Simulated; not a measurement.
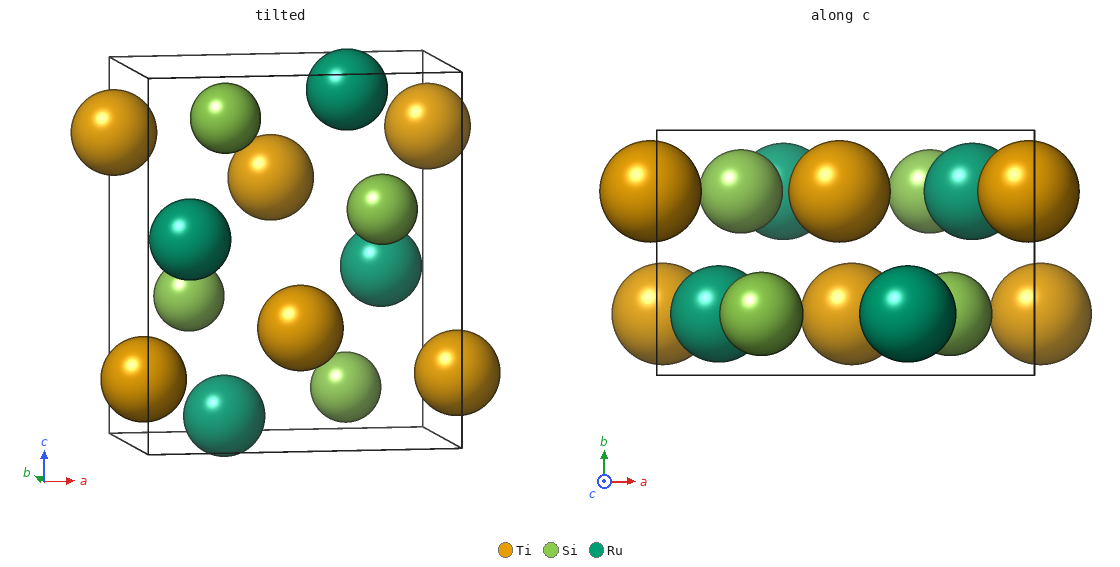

An orthographic spheres-only view of the structure, slightly off an axis and along the c axis. The conventional unit cell is drawn as a box.

Caption:

The structure is one of TiSiRu. The symmetry is that of Pnma (No. 62), on a primitive orthorhombic lattice. Content of the cell: 4 Ti, 4 Si, 4 Ru (Z = 4).

Origin of the cell: a structure listed in the Materials Project. A relaxation with DFT PBE, scalar-relativistic, plane waves, PAW gave the geometry drawn.

Timing: the PBE cell relaxation behind this (12 atoms in its input) needed 8.5 min of wall time on one thread of Arm Neoverse V2, with a peak memory of 1.1 GiB. The host was shared, and the program was a development build.
